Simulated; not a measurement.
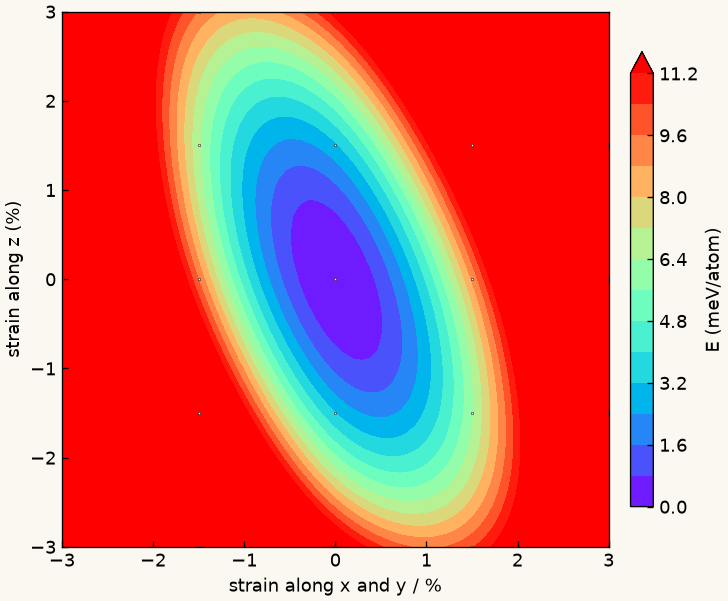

AlRu (Pm-3m, No. 221; 2 atoms in the cell). 
- The cell is strained homogeneously, by one strain along x and y and another along z, with fractional coordinates fixed (x, y and z along the cube axes).
- The first coordinate is: strain along x and y; the second: strain along z.
- The grid has 5 × 5 points.
- Points are written as (first, second).
- Energies: meV/atom, counted from the lowest grid point.
- Computed with an electronic-structure code, DFT PBEsol, scalar-relativistic, plane waves, PAW. Settings: cutoff 420 eV, k-mesh 20×20×20, gaussian smearing 0.15 eV, no spin polarisation.

In the figure: filled contours, dots at the grid points, one colour for all values above the top of the scale. Between grid points the surface is interpolated.

Q: Estimate the clamped-ion elastic constants that this map fixes.

A: With the cell volume of 26.4 Å³, the curvatures of the interpolated surface at its minimum give C₁₁ + C₂₂ + 2C₁₂ ≈ 990 GPa, C₃₃ ≈ 340 GPa and C₁₃ + C₂₃ ≈ 320 GPa (clamped ions, Cartesian axes of the cell). A stretch of 1 % along z with free sides (kept equal in x and y) would change the in-plane lengths by about −0.32 %.
